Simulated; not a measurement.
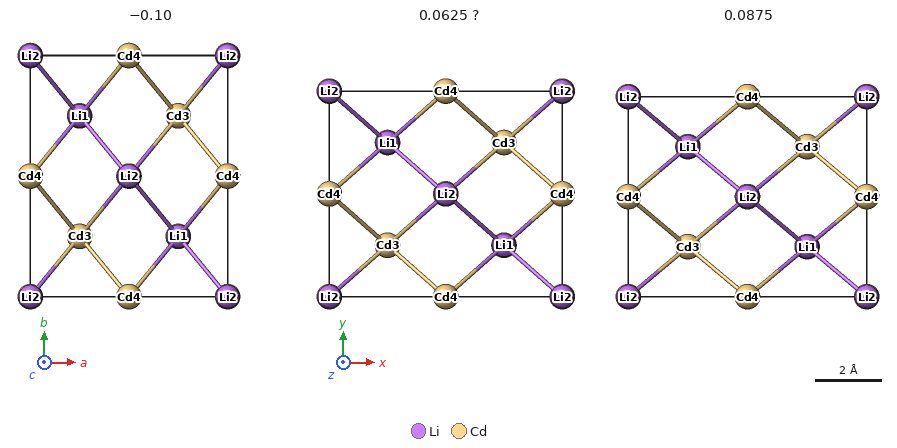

A crystal of LiCd (Fd-3m): the cell is strained along x and oppositely along y, with the atoms kept at their fractional coordinates. x, y and z are the Cartesian axes of the input. A ball-and-stick model of the conventional cell (4 times the calculation's cell), seen along the c axis. Lengths and directions refer to the drawn axes.

The calculation used DFT r2SCAN, scalar-relativistic, plane waves, PAW. Set-up: plane-wave cutoff 500 eV; k-point mesh 12 × 12 × 12; occupations gaussian; smearing width 0.15 eV; no spin polarisation. Energies (free energies at the smearing named) are counted from the relaxed crystal.

```
 strain  energy change (meV/atom)
−0.1000                      16.8
−0.0500                       3.5
 0.0000                       0.0
 0.0250                       0.8
 0.0625                         ?
 0.0750                       8.6
 0.0875                      12.3
```

Q: One row is withheld. What is its energy?

A: A straight line between the two neighbours gives 6.6 meV/atom. A cubic through the four nearest rows (0.0000, 0.0250, 0.0750, 0.0875) gives, with Lagrange weights, (−0.0714)(0.0) + (0.2500)(0.8) + (1.2500)(8.6) + (−0.4286)(12.3) = 5.7 meV/atom. The calculation gives 5.7 meV/atom, so the cubic is right to the digits shown and the straight line 0.9 meV/atom too high, as the curve bends upwards here.

The whole profile:

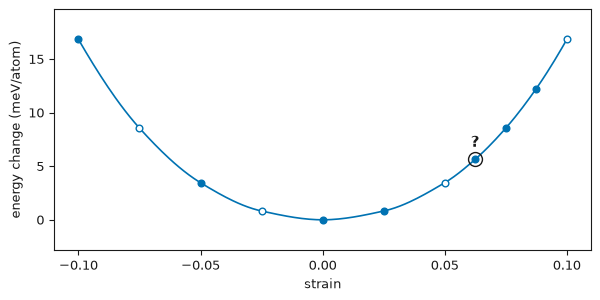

Timing: 7 of the runs behind this (r2SCAN single point; inputs of 4 atoms) needed 14 to 58 s of wall time each (median 53 s), on one thread of Arm Neoverse V2. Launch command: `dft run input.yaml --threads 1 --pin off --max-ram 2560MiB --backend cpu --events-out ev --progress --plain --runs-dir out`. The hosts were shared, so the times are rough. The program was a development build.
